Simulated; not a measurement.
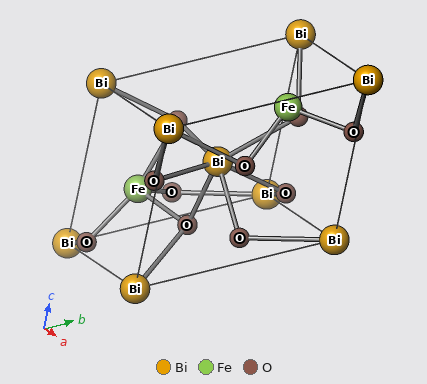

Figure: ball-and-stick view slightly off an axis. The frame is the cell (the run's own, in a reduced setting); atoms at its boundary are shown with their periodic copies.

```cif
data_structure
_symmetry_space_group_name_H-M 'P 1'
_symmetry_Int_Tables_number 1
_cell_length_a 5.5373
_cell_length_b 5.5373
_cell_length_c 5.5982
_cell_angle_alpha 60.360
_cell_angle_beta 60.360
_cell_angle_gamma 60.000
_cell_volume 122.03
loop_
_atom_site_label
_atom_site_type_symbol
_atom_site_fract_x
_atom_site_fract_y
_atom_site_fract_z
_atom_site_occupancy
Bi1 Bi 0.00000 0.00000 0.00000 1
Bi2 Bi 0.50000 0.50000 0.50000 1
Fe1 Fe 0.22153 0.22153 0.33541 1
Fe2 Fe 0.72153 0.72153 0.83541 1
O1 O 0.40139 0.93599 0.14043 1
O2 O 0.93599 0.52219 0.14043 1
O3 O 0.52219 0.40139 0.14043 1
O4 O 0.43599 0.90139 0.64043 1
O5 O 0.02219 0.43599 0.64043 1
O6 O 0.90139 0.02219 0.64043 1
```

Level of theory and settings: unnamed code, DFT, PAW plane waves, r2SCAN, 500 eV cutoff, k-points about 0.35 Å⁻¹ apart, Fermi-Dirac smearing of 0.1 eV, collinear spins.

Describe the magnetic solution.

In the lowest state found: antiferromagnetic (within this cell). Site moments: 1 Fe +3.7 μB and 1 Fe −3.7 μB. The net spin moment of the whole cell is 0.0 μB.

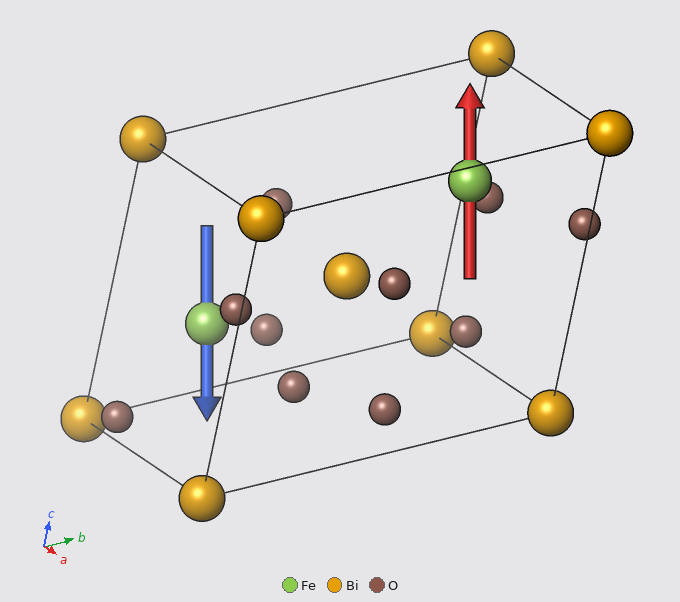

Arrows are the site magnetic moments above 0.25 μB (those induced on non-metal atoms are left out); longer means larger, and red and blue are up and down (without spin-orbit coupling the axis itself is arbitrary).

Shown is a measured structure from the Crystallography Open Database, scaled to 96.6 % of the listed volume, as it stood before any relaxation. It was the input of a calculation with the program.

Cost: the run behind this (10 atoms in its input) took 3.2 min on 2 threads (processor not recorded). The program was a development build.
